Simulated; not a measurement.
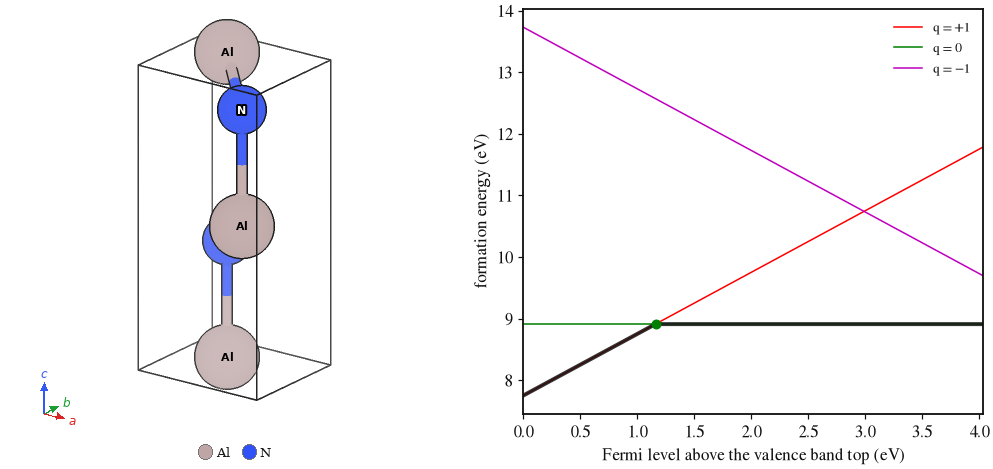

Calculation: charge states of a point defect in a periodic supercell, each relaxed, energies over the elements' standard states with the Fermi level at the host's valence band top, point-charge and potential alignment terms added, no band filling term, levels over that top; plane waves with PAW datasets; energies extrapolated to zero smearing. Level: PBE, allowed.

```
                   setting                                                        value
   host atoms in supercell                                                           48
               wave cutoff                                                       420 eV
                    k mesh                                                        2×2×2
               occupations                                                     Gaussian
            smearing width                                                      0.01 eV
                   k shift                                 (0.5, 0.5, 0.5) (mesh steps)
        start displacement                                                          0 Å
               defect kind                                                 substitution
           removed element                                                            N
             added element                                                           Sb
              defect place  (0.6667, 0.3333, 0.8808) (fraction of the host cell vector)
                  host gap                                                     4.034 eV
static dielectric xx yy zz                                             (8.3, 8.3, 9.84)
```

Cell as given: a = 3.130 Å, b = 3.130 Å, c = 5.018 Å, α = 90.00°, β = 90.00°, γ = 120.00°; 4 atoms.

Caption: Formation energy of each charge state against the Fermi level for substitution (removed N, added Sb) in AlN. The thick line follows the lowest charge state; the axis spans the host's computed gap. The cell is drawn beside the plot.

The stable charge changes at 1.16 eV (+1/0) above the valence band top. Of the charges run, the lowest is +1 at the valence band top, 0 at mid-gap and 0 at the conduction band bottom, 4.03 eV higher. With the Fermi level at mid-gap the formation energy is 8.9 eV against the elements' standard states.

Caveats: a crossing between the sampled k points may be missed; bands overlap; charged cell in a neutralising background; coarse k mesh; small supercell; starting moments lost; symmetry that the supercell leaves at the site kept.

Wall times with 48 atoms in the input: PBE single point, 3.9 s; PBE relaxation (3 runs), 62 s to 2.1 min each. They ran on 4 threads of Arm Neoverse V2. Launch command: `dft run input.yaml --threads 4 --pin off --max-ram 6144MiB --backend cpu --events-out ev --progress --plain --runs-dir out`. Each time covers all that its run computed. The machines were shared, so the times are rough. The program was a development build.
